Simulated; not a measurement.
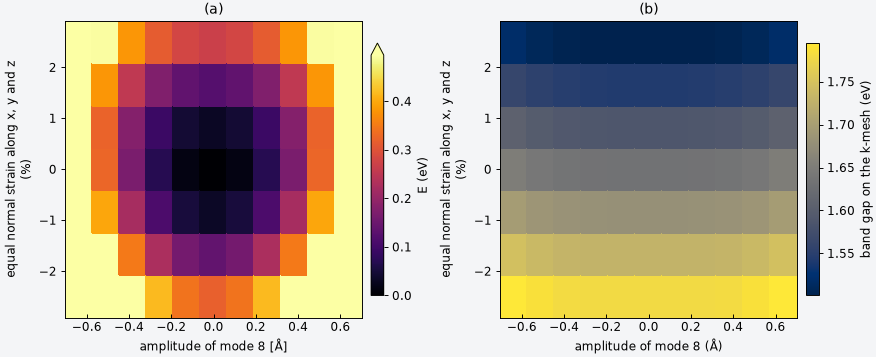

LiNbO₂ (P6_3/mmc, No. 194; 8 atoms in the cell). 
- The energy is mapped over a normal mode and a strain (zone-centre modes of the 8-atom cell of this scan) (x along [1 0 0], y along [1 2 0], z along [0 0 1] of the conventional cell).
- The first coordinate is: amplitude of mode 8 (197 cm⁻¹), largest displacement in the unstrained cell; the second: equal normal strain along x, y and z.
- Nothing is relaxed (the pattern is fixed in fractional coordinates).
- Grid: 11 × 7 points; 42 points were computed and 35 follow by symmetry.
- Points are written as (first, second).
- Energies: eV per cell, counted from the lowest grid point.
- Method: DFT PBE, scalar-relativistic, plane waves, PAW. Settings: cutoff 520 eV, k-mesh 12×12×4 in the order of the run's cell vectors, gaussian smearing 0.05 eV, no spin polarisation.

Panel (a) is the energy; panel (b) is the computed band gap on the k-mesh, in eV.

The picture shows one coloured cell a grid point, one colour for all values above the top of the scale.

**How does the band gap on the k-mesh vary over the map, and what is it at the lowest grid point?**

It runs from 1.50 eV at (−0.128 Å, 2.50 %) to 1.79 eV at (−0.639 Å, −2.50 %). At the lowest grid point, (0.000 Å, 0.00 %), it is 1.63 eV.

PAW datasets: the set soft_1.

Run time: a run of the calculation behind this (8 atoms in its input) took 16 min of wall time on 2 threads of Arm Neoverse N1. Command: `dft run input.yaml --threads 2 --pin off --max-ram 4096MiB --backend cpu --events-out ev --progress --plain --runs-dir out`. The host was shared with other jobs. The program was a development build.
